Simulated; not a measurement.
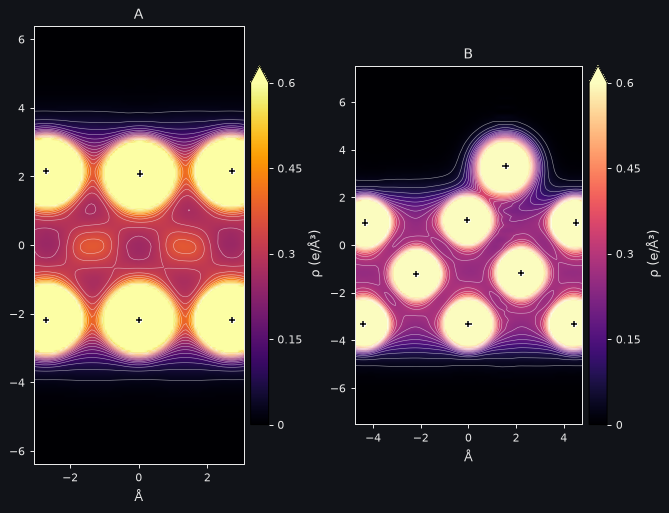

The valence pseudo-density of 2 systems, each on a plane through atoms (crosses mark nuclei in the plane).

These are results of DFT PBE+D3(BJ), scalar-relativistic, plane waves, PAW, not measurements.

System 1: Mo (slab), the (010) plane of the calculation cell, a cut from vacuum to vacuum. Not relaxed (largest force component 0.6 eV/Å); computed without spin polarisation.

```cif
data_structure
_symmetry_space_group_name_H-M 'P 1'
_symmetry_Int_Tables_number 1
_cell_length_a 5.4217
_cell_length_b 5.4217
_cell_length_c 24.1524
_cell_angle_alpha 90.000
_cell_angle_beta 90.000
_cell_angle_gamma 109.471
_cell_volume 669.35
loop_
_atom_site_label
_atom_site_type_symbol
_atom_site_fract_x
_atom_site_fract_y
_atom_site_fract_z
_atom_site_occupancy
Mo1 Mo 0.25000 0.25000 0.33123 1
Mo2 Mo 0.25000 0.75000 0.33123 1
Mo3 Mo 0.75000 0.25000 0.33123 1
Mo4 Mo 0.75000 0.75000 0.33123 1
Mo5 Mo 0.50102 0.49959 0.42092 1
Mo6 Mo 0.50153 0.99847 0.41846 1
Mo7 Mo 0.00022 0.49978 0.41936 1
Mo8 Mo 0.00041 0.99898 0.42092 1
Mo9 Mo 0.74291 0.75709 0.51173 1
Mo10 Mo 0.75362 0.25453 0.51103 1
Mo11 Mo 0.24547 0.74638 0.51103 1
Mo12 Mo 0.25373 0.24627 0.50776 1
```

System 2: Mo12HI (slab), the (110) plane of the calculation cell, a cut from vacuum to vacuum. Computed without spin polarisation.

Q: Match each panel to its system.

A: Panel A is system 1, Mo: the plane holds Mo. Mo–Mo (2.70 Å): ρ at the midpoint is about 0.4 e/Å³. Panel B is system 2, Mo12HI: the plane holds Mo and I. Mo–I (2.79 Å): ρ is about 0.37 e/Å³ halfway.

Wall time of the runs: PBE+D3(BJ) single point (12 atoms), 4.6 s; PBE+D3(BJ) relaxation (14 atoms), 3.6 min. They ran on 4 threads of AMD EPYC 9R45 (Zen 5). Launch command: `dft run input.yaml --threads 4 --pin off --max-ram 12288MiB --backend cpu --events-out ev --progress --plain --runs-dir out`. The times give a sense of scale, and aren't a controlled comparison. The hosts were shared, and the program was a development build.
